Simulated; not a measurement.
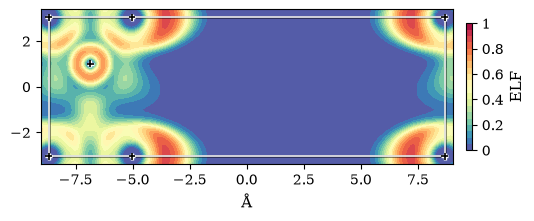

The electron localisation function on a plane through atoms (crosses mark nuclei in the plane).

Level of theory: DFT PBE+D3(BJ), scalar-relativistic, plane waves, PAW.

Candidates:
A. PtSe2, a = 3.77 Å, b = 3.77 Å, c = 4.82 Å, α = 90.00°, β = 90.00°, γ = 120.00°. Space group P-3m1.
B. Te2W, a = 3.51 Å, b = 3.51 Å, c = 17.35 Å, α = 90.00°, β = 90.00°, γ = 120.00°. Space group P-6m2; a structure from a database of computed crystals, not necessarily the ambient phase.
C. H6Pt4C5Se8 (slab), a = 7.54 Å, b = 7.54 Å, c = 24.26 Å, α = 90.00°, β = 90.00°, γ = 120.00°. 

### Which candidate gave the map?

Candidate B: Te2W on the (110) plane of the conventional cell, which holds Te and W. Te–W (2.73 Å): the ELF peaks at about 0.65 between the atoms.

Run times: 3 timed runs behind this (inputs of 3 to 23 atoms) needed 69 s to 6.6 min of wall time each, on 1 to 4 threads of various AMD EPYC and Intel Xeon processors. The hosts were shared with other jobs. The program was a development build.
